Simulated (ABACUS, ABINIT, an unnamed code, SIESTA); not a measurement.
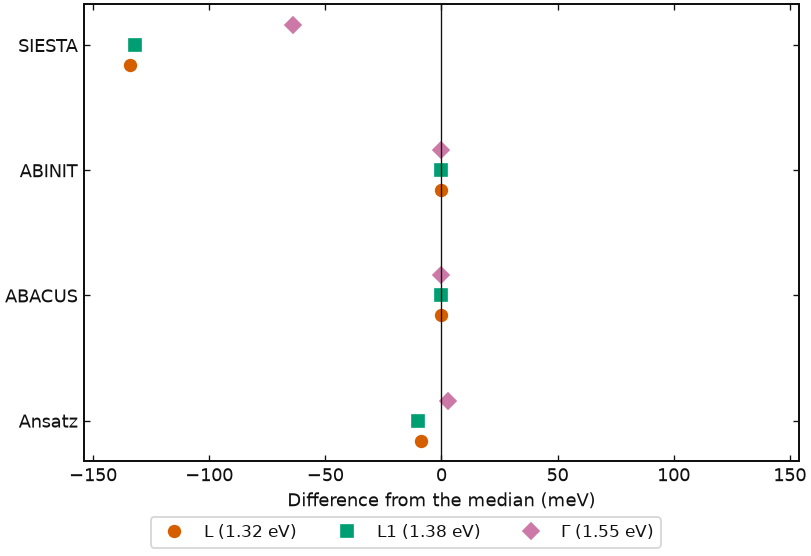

Lowest conduction level at each named k point, counted from the valence-band top at Z, for TaCuN2, space group P1, 4 atoms in the cell, atoms moved at random, drawn with an rms of 0.05 Å; a = 6.09 Å, b = 6.09 Å, c = 6.09 Å, α = 29.85°, β = 29.85°, γ = 29.85°. Four programs ran PBEsol (no spin polarisation, no spin-orbit coupling) on the same cell and 10×10×10 k mesh. The plot shows each result less the median of the plane-wave runs, which the legend gives. In reduced coordinates of the cell that was run, L is (0.5, 0, 0), L1 is (0, 0, −0.5) and Z is (0.5, 0.5, 0.5). The cell is at 20 GPa in the unnamed code. The smallest gap over all k points computed is less than these values: 1.13 eV in the unnamed code, from the valence top at Z to the conduction bottom at (0.4, 0.4, −0.3) in reduced coordinates.

> What spread should one expect between these programs?

The plane-wave programs (unnamed code, ABINIT and ABACUS) agree within 10 meV at these points; some share their pseudopotentials, which pulls the median their way. SIESTA departs by up to −134 meV (at L). At a point that isn't plotted the departure is larger: −182 meV for SIESTA at Z.

| program | kind | valence electrons | L (eV) | L1 (eV) | Γ (eV) |
| --- | --- | --- | --- | --- | --- |
| unnamed code | plane waves | 42 | 1.310 | 1.365 | 1.549 |
| ABACUS | plane waves | 42 | 1.319 | 1.375 | 1.546 |
| ABINIT | plane waves | 42 | 1.319 | 1.375 | 1.546 |
| SIESTA | local basis | 42 | 1.185 | 1.243 | 1.482 |

Settings. Unnamed-code PAW, 420 eV cutoff, Fermi-Dirac smearing of 0.05 eV (unnamed code). PseudoDojo NC SR 0.4.1 PBEsol standard, 1252 eV cutoff, Fermi-Dirac smearing of 0.05 eV (ABACUS 3.10.1). PseudoDojo NC SR PBEsol v0.4.1 standard, 1252 eV cutoff, Fermi-Dirac smearing of 0.05 eV (ABINIT). PseudoDojo 0.4 standard (PBEsol files), Fermi-Dirac smearing of 0.05 eV (SIESTA).

Spin-orbit coupling is left out, which matters for Ta. LDA, GGA and most meta-GGA functionals understate gaps. The unnamed code: the PAW data sets were made with another functional. SIESTA: the basis of atomic orbitals isn't converged, which shifts gaps and empty levels.

Wall-clock times with 4 atoms in the input: PBEsol single point in the unnamed code, 46 s on one thread. Time covers all that its run computed. The hosts were shared with other jobs. The unnamed code was a development build.
